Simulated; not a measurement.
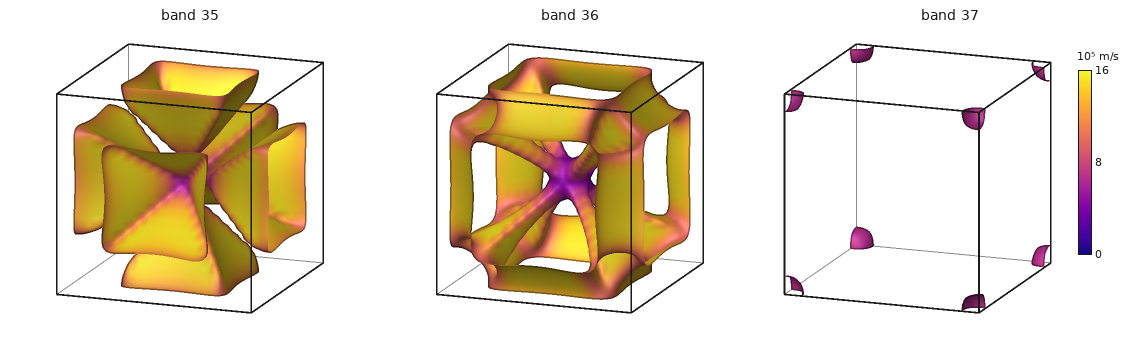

Fermi surface of InAg3 in space group Pm-3m, coloured by the Fermi speed.

The calculation used DFT PBE, scalar-relativistic, plane waves, PAW; levels and slopes on a dense k mesh at the converged density. No spin polarisation. k mesh for the levels: 28×28×28. Unrelaxed database geometry (residual pressure 6 GPa).

### How fast are the electrons on each sheet?

Band 35: 9.6 to 15 × 10⁵ m/s over most of the sheet, 13 × 10⁵ m/s on average over states. Band 36: 5.9 to 15 × 10⁵ m/s over most of the sheet, 12 × 10⁵ m/s on average over states. Band 37: 5.9 to 7.5 × 10⁵ m/s over most of the sheet, 6.8 × 10⁵ m/s on average over states.

Spin-orbit coupling is left out; with In and Ag it can split, shift or remove sheets.

Cost: the run behind this (4 atoms in its input) took 1.7 min on one thread of Arm Neoverse V1, with a peak memory of 1 GiB. The host was shared, so the time is rough. The program was a development build.
